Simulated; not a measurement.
## Two runs on V

System: V (Im-3m, 1 atom in the cell).
Method of run 1: Kohn-Sham DFT of a periodic cell, PBE, built-in PAW, spin-polarised.

The structure derives from an entry of the Crystallography Open Database. Text and figures count atoms from 1; the logs count them from 0 in places.

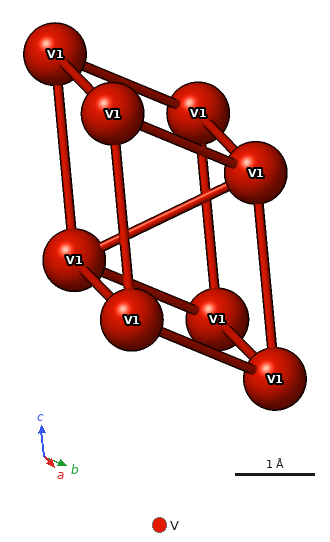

**Figure 1.** The structure as given in the input (ball-and-stick view of the cell of the calculation, seen slightly off an axis; atoms are numbered from 1 in the order of the input). Near neighbours in the crystal (not all of them lie inside the picture): V has 8 V at 2.62 Å.

## Input, run 1
```yaml
crystal:
  lattice:
    - [-1.51435, 1.51435, 1.51435]
    - [1.51435, -1.51435, 1.51435]
    - [1.51435, 1.51435, -1.51435]
  atoms:
    - { symbol: V, position: [0.0, 0.0, 0.0], spin: 2.0 }
hamiltonian:
  xc: pbe
  pseudopotentials: { kind: paw }
magnetization:
  spin_polarized: true
kpoints:
  mp_grid: { grid: [12, 12, 12] }
scf:
  occupations: { method: fermi_dirac, width: 0.05 }
output:
  forces: true
  stress: true
  eigenvalues: true
```

Launched with:
```bash
dft run input.yaml --threads 1 --pin off --max-ram 2560MiB --backend cpu --events-out ev --progress --plain --runs-dir out
```

Hardware: 1 thread of Arm Neoverse V1, 24 GiB of memory available, shared host.

## Output, shortened to warnings, some set-up lines, iterations and results (run 1)
```
WARN: the starting moments were not kept: the SCF closed with an absolute magnetisation of 4.7e-8 μB, where they sum to 2 μB in size (1 site). That is at most 0.1 of that sum. Measured as dr2_m measures the in/out step, that magnetisation stands 1.1e-15 eV from none, at or under the dr2_threshold of 1.0e-7 eV: it is no larger than a step whose dr2_m would equal this threshold. The system may hold …
Basis set: ecut = 420 eV, 249 PW (Γ), exchange–correlation on 36×36×36 points (8 copies of the dense FFT grid, shifted against one another)
Symmetry: 48 space group operations
k-points: 72 of 1728
Initial density: superposition of atomic densities (chi_scale 0.1, normalization cell)
[...]
SCF iter   1: F=—  HF=-2913.552827 eV  |F-HF|=—  |Δ(HF+E_count)|=         —  Δρ=1.79e-1 (↑1.79e-1 ↓8.36e-2)  dr2=1.64e0  dr2_m=2.08e0  M=0.352 μB ∫|m|=0.352 μB  β_m=0.30  …
SCF iter   2: F=—  HF=-2912.338553 eV  |F-HF|=—  |Δ(HF+E_count)|=    1.21e0  Δρ=9.28e-2 (↑9.28e-2 ↓7.94e-2)  dr2=7.49e-2  dr2_m=9.28e-1  M=0.393 μB ∫|m|=0.393 μB  β_m=0.45  …
SCF iter   3: F=—  HF=-2912.326890 eV  |F-HF|=—  |Δ(HF+E_count)|=   1.17e-2  Δρ=3.41e-2 (↑3.33e-2 ↓3.41e-2)  dr2=9.78e-4  dr2_m=1.44e-1  M=0.358 μB ∫|m|=0.358 μB  β_m=0.57  …
SCF iter   4: F=—  HF=-2912.399787 eV  |F-HF|=—  |Δ(HF+E_count)|=   7.29e-2  Δρ=8.47e-3 (↑6.22e-3 ↓8.47e-3)  dr2=3.32e-3  dr2_m=6.20e-3  M=0.222 μB ∫|m|=0.222 μB  β_m=0.79  …
SCF iter   5: F=—  HF=-2912.401359 eV  |F-HF|=—  |Δ(HF+E_count)|=   1.57e-3  Δρ=3.91e-3 (↑2.04e-3 ↓3.91e-3)  dr2=3.26e-3  dr2_m=3.84e-4  M=0.060 μB ∫|m|=0.060 μB  β_m=0.89  …
SCF iter   6: F=—  HF=-2912.405201 eV  |F-HF|=—  |Δ(HF+E_count)|=   3.84e-3  Δρ=2.06e-3 (↑2.06e-3 ↓8.86e-4)  dr2=3.95e-4  dr2_m=2.18e-4  M=0.070 μB ∫|m|=0.070 μB  β_m=0.94  …
SCF iter   7: F=—  HF=-2912.405532 eV  |F-HF|=—  |Δ(HF+E_count)|=   3.31e-4  Δρ=1.08e-3 (↑1.08e-3 ↓7.12e-4)  dr2=2.61e-5  dr2_m=1.00e-4  M=0.028 μB ∫|m|=0.028 μB  β_m=0.97  …
SCF iter   8: F=—  HF=-2912.405548 eV  |F-HF|=—  |Δ(HF+E_count)|=   1.63e-5  Δρ=2.57e-4 (↑2.57e-4 ↓6.83e-5)  dr2=8.01e-6  dr2_m=2.52e-6  M=0.003 μB ∫|m|=0.003 μB  β_m=0.99  …
SCF iter   9: F=—  HF=-2912.405550 eV  |F-HF|=—  |Δ(HF+E_count)|=   1.21e-6  Δρ=7.58e-5 (↑7.58e-5 ↓4.08e-5)  dr2=2.28e-7  dr2_m=4.17e-7  M=0.001 μB ∫|m|=0.001 μB  β_m=0.99  …
SCF iter  10: F=—  HF=-2912.405550 eV  |F-HF|=—  |Δ(HF+E_count)|=   2.13e-8  Δρ=3.11e-6 (↑3.11e-6 ↓2.11e-6)  dr2=3.11e-9  dr2_m=1.06e-10  M=-0.000 μB ∫|m|=0.000 μB  β_m=1.00  …
SCF iter  11: F=—  HF=-2912.405550 eV  |F-HF|=—  |Δ(HF+E_count)|=  3.97e-10  Δρ=9.26e-7 (↑9.26e-7 ↓3.91e-7)  dr2=1.23e-10  dr2_m=3.40e-11  M=-0.000 μB ∫|m|=0.000 μB  β_m=1.00 …
SCF iter  12: F=—  HF=-2912.405550 eV  |F-HF|=—  |Δ(HF+E_count)|=  8.19e-11  Δρ=1.13e-7 (↑1.13e-7 ↓5.32e-8)  dr2=1.45e-12  dr2_m=6.50e-13  M=-0.000 μB ∫|m|=0.000 μB  β_m=1.00 …
SCF iter  13: F=-2912.405550 eV  HF=-2912.405550 eV  |F-HF|=4.55e-13  |Δ(HF+E_count)|=    0.00e0  Δρ=2.35e-8 (↑2.35e-8 ↓1.81e-8)  dr2=2.28e-13  dr2_m=1.51e-15  M=0.000 μB …
SCF 1 converged in 13 iterations: F = -2912.405550 eV  dr2 = 2.28e-13
WARN: the starting moments were not kept: the SCF closed with an absolute magnetisation of 4.7e-8 μB, where they sum to 2 μB in size (1 site). That is at most 0.1 of that sum. Measured as dr2_m measures the in/out step, that magnetisation stands 1.1e-15 eV from none, at or under the dr2_threshold …
SCF converged after 13 iterations
Magnetization: 0.0000 μB (6.5000 up, 6.5000 down)
Absolute magnetization: 0.0000 μB (∫|ρ↑−ρ↓|, with the PAW one-centre terms)
Spin contamination: 0.0000 ħ² per cell (⟨S²⟩ above its minimum at these occupations)
Per-site moments (μB) at R_I (Å): [(2.938836206451757e-8, 1.081959095432296)]
Free energy (F): -2912.405550 eV
Harris-Foulkes:  -2912.405550 eV  (|F-HF|=4.55e-13)
Internal energy: -2912.387655 eV  (E = F + TS)
E sigma→0 (E₀):  -2912.396602 eV
Entropy (-TS):   -0.017895 eV (-17.895 meV/atom)
Fermi energy:    15.941939 eV
--- Per-component energies (eV) ---
  E_band       = -152.166142
  E_kinetic    = 335.568919
  E_local      = -915.339825  (includes V_loc(G=0)·N_el)
  E_nonlocal   = -45.728887
  E_hartree    = 417.924726
  E_xc         = -130.233448
  E_vxc        = -165.080562  (∫ρ·V_xc dr)
  E_paw        = -1112.529592  (= ΣΔE_a)
  E_vpaw       = -197.435516  (= ΣTr[D̂ρ^β])
[...]
```

For run 2 the input was changed thus:
```diff
-    - [-1.51435, 1.51435, 1.51435]
-    - [1.51435, -1.51435, 1.51435]
-    - [1.51435, 1.51435, -1.51435]
+    - [-1.5243791002, 1.5243791002, 1.5243791002]
+    - [1.5243791002, -1.5243791002, 1.5243791002]
+    - [1.5243791002, 1.5243791002, -1.5243791002]
+  write_density: true
+  write_potential: true
+  elf: true
+  volumetric_format: npy
```

What does this change do to the results?

With the same functional and potentials, run 2 lies 12.0 meV per atom higher. The pressure goes from −5.36 to −8.42 GPa. The volume per atom goes from 13.89 to 14.17 Å³. The cell is scaled evenly with the atoms at fixed fractional positions, so −ΔP/Δ ln V estimates the bulk modulus midway between the two volumes: about 150 GPa. The number of SCF iterations is the same.

## Output, shortened to warnings, some set-up lines, iterations and results (run 2)
```
WARN: the starting moments were not kept: the SCF closed with an absolute magnetisation of 1.1e-7 μB, where they sum to 2 μB in size (1 site). That is at most 0.1 of that sum. Measured as dr2_m measures the in/out step, that magnetisation stands 6.5e-15 eV from none, at or under the dr2_threshold of 1.0e-7 eV: it is no larger than a step whose dr2_m would equal this threshold. The system may hold …
Basis set: ecut = 420 eV, 249 PW (Γ), exchange–correlation on 36×36×36 points (8 copies of the dense FFT grid, shifted against one another)
Symmetry: 48 space group operations
k-points: 72 of 1728
Initial density: superposition of atomic densities (chi_scale 0.1, normalization cell)
[...]
SCF iter   1: F=—  HF=-2913.543598 eV  |F-HF|=—  |Δ(HF+E_count)|=         —  Δρ=1.76e-1 (↑1.76e-1 ↓8.26e-2)  dr2=1.63e0  dr2_m=2.07e0  M=0.355 μB ∫|m|=0.355 μB  β_m=0.30  …
SCF iter   2: F=—  HF=-2912.345805 eV  |F-HF|=—  |Δ(HF+E_count)|=    1.20e0  Δρ=9.11e-2 (↑9.11e-2 ↓7.81e-2)  dr2=7.22e-2  dr2_m=9.14e-1  M=0.403 μB ∫|m|=0.403 μB  β_m=0.45  …
SCF iter   3: F=—  HF=-2912.322315 eV  |F-HF|=—  |Δ(HF+E_count)|=   2.35e-2  Δρ=3.37e-2 (↑3.32e-2 ↓3.37e-2)  dr2=9.98e-4  dr2_m=1.44e-1  M=0.368 μB ∫|m|=0.368 μB  β_m=0.57  …
SCF iter   4: F=—  HF=-2912.388208 eV  |F-HF|=—  |Δ(HF+E_count)|=   6.59e-2  Δρ=7.83e-3 (↑5.74e-3 ↓7.83e-3)  dr2=3.04e-3  dr2_m=5.37e-3  M=0.240 μB ∫|m|=0.240 μB  β_m=0.79  …
SCF iter   5: F=—  HF=-2912.390468 eV  |F-HF|=—  |Δ(HF+E_count)|=   2.26e-3  Δρ=2.92e-3 (↑2.05e-3 ↓2.92e-3)  dr2=2.34e-3  dr2_m=2.11e-4  M=0.089 μB ∫|m|=0.089 μB  β_m=0.89  …
SCF iter   6: F=—  HF=-2912.393236 eV  |F-HF|=—  |Δ(HF+E_count)|=   2.77e-3  Δρ=2.38e-3 (↑2.38e-3 ↓1.24e-3)  dr2=2.87e-4  dr2_m=3.93e-4  M=0.086 μB ∫|m|=0.086 μB  β_m=0.95  …
SCF iter   7: F=—  HF=-2912.393557 eV  |F-HF|=—  |Δ(HF+E_count)|=   3.21e-4  Δρ=1.02e-3 (↑1.02e-3 ↓5.77e-4)  dr2=3.75e-5  dr2_m=8.03e-5  M=0.022 μB ∫|m|=0.022 μB  β_m=0.97  …
SCF iter   8: F=—  HF=-2912.393565 eV  |F-HF|=—  |Δ(HF+E_count)|=   7.57e-6  Δρ=2.12e-4 (↑2.12e-4 ↓4.10e-5)  dr2=6.46e-6  dr2_m=1.47e-6  M=0.002 μB ∫|m|=0.002 μB  β_m=0.99  …
SCF iter   9: F=—  HF=-2912.393565 eV  |F-HF|=—  |Δ(HF+E_count)|=   5.77e-7  Δρ=3.04e-5 (↑3.04e-5 ↓2.27e-5)  dr2=1.07e-8  dr2_m=9.13e-8  M=0.001 μB ∫|m|=0.001 μB  β_m=0.99  …
SCF iter  10: F=—  HF=-2912.393565 eV  |F-HF|=—  |Δ(HF+E_count)|=   4.01e-9  Δρ=3.25e-6 (↑3.25e-6 ↓1.92e-6)  dr2=2.04e-9  dr2_m=4.61e-10  M=-0.000 μB ∫|m|=0.000 μB  β_m=1.00  …
SCF iter  11: F=—  HF=-2912.393565 eV  |F-HF|=—  |Δ(HF+E_count)|=   1.81e-9  Δρ=1.99e-6 (↑1.99e-6 ↓9.45e-7)  dr2=2.35e-10  dr2_m=2.58e-10  M=-0.000 μB ∫|m|=0.000 μB  β_m=1.00 …
SCF iter  12: F=—  HF=-2912.393565 eV  |F-HF|=—  |Δ(HF+E_count)|=  2.36e-11  Δρ=4.22e-8 (↑4.22e-8 ↓1.64e-8)  dr2=2.33e-13  dr2_m=7.39e-14  M=-0.000 μB ∫|m|=0.000 μB  β_m=1.00 …
SCF iter  13: F=-2912.393565 eV  HF=-2912.393565 eV  |F-HF|=4.55e-13  |Δ(HF+E_count)|=    0.00e0  Δρ=1.03e-8 (↑7.52e-9 ↓1.03e-8)  dr2=4.08e-14  dr2_m=6.35e-16  M=-0.000 μB …
SCF 1 converged in 13 iterations: F = -2912.393565 eV  dr2 = 4.08e-14
WARN: the starting moments were not kept: the SCF closed with an absolute magnetisation of 1.1e-7 μB, where they sum to 2 μB in size (1 site). That is at most 0.1 of that sum. Measured as dr2_m measures the in/out step, that magnetisation stands 6.5e-15 eV from none, at or under the dr2_threshold …
SCF converged after 13 iterations
Magnetization: -0.0000 μB (6.5000 up, 6.5000 down)
Absolute magnetization: 0.0000 μB (∫|ρ↑−ρ↓|, with the PAW one-centre terms)
Spin contamination: 0.0000 ħ² per cell (⟨S²⟩ above its minimum at these occupations)
Per-site moments (μB) at R_I (Å): [(-8.97911282041341e-8, 1.0891245962612932)]
Free energy (F): -2912.393565 eV
Harris-Foulkes:  -2912.393565 eV  (|F-HF|=4.55e-13)
Internal energy: -2912.375495 eV  (E = F + TS)
E sigma→0 (E₀):  -2912.384530 eV
Entropy (-TS):   -0.018071 eV (-18.071 meV/atom)
Fermi energy:    15.576545 eV
--- Per-component energies (eV) ---
  E_band       = -157.079652
  E_kinetic    = 335.009832
  E_local      = -929.169183  (includes V_loc(G=0)·N_el)
  E_nonlocal   = -45.797270
  E_hartree    = 422.477967
  E_xc         = -130.046544
  E_vxc        = -164.824370  (∫ρ·V_xc dr)
  E_paw        = -1112.419796  (= ΣΔE_a)
  E_vpaw       = -197.254878  (= ΣTr[D̂ρ^β])
[...]
```

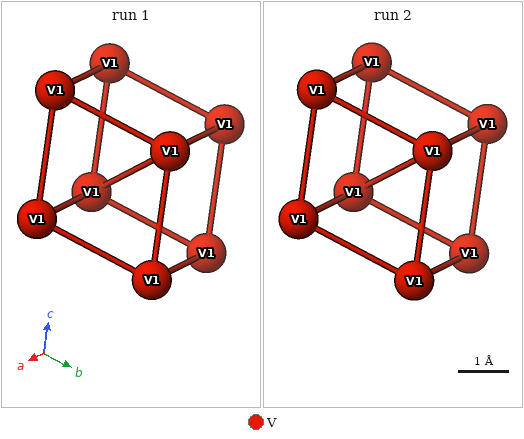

**Figure 2.** The two input geometries at one scale (ball-and-stick view of the cell of the calculation, seen slightly off an axis). No atom moves by more than 0.005 Å relative to the cell. The volume changes by +2.0 %, with a = b = c 2.623 → 2.640 Å (+0.7 %). Among the contacts that change: V1–V1 2.623 → 2.640 Å.

## The two runs side by side

```tsv
quantity	run 1	run 2
outcome	converged	converged
free energy per atom (eV)	−2912.4055	−2912.3936
energy per atom, smearing taken to zero (eV)	−2912.3966	−2912.3845
gap on the mesh (eV)	0.00	0.00
net moment of the cell (μB)	0.00	0.00
absolute moment of the cell (μB)	0.00	0.00
pressure (GPa)	−5.36	−8.42
volume per atom (Å³)	13.89	14.17
largest force (eV/Å)	0.000	0.000
SCF iterations	13	13
irreducible k-points	72	72
plane waves at Γ	249	249
wall time (shared host)	3.5 s	3.8 s
```

For both runs: Warnings: starting moments were lost or changed. For run 1: The cell is under a tension of 5.4 GPa at this level, so it is not at its volume of zero pressure. For run 2: The cell is under a tension of 8.4 GPa at this level, so it is not at its volume of zero pressure.
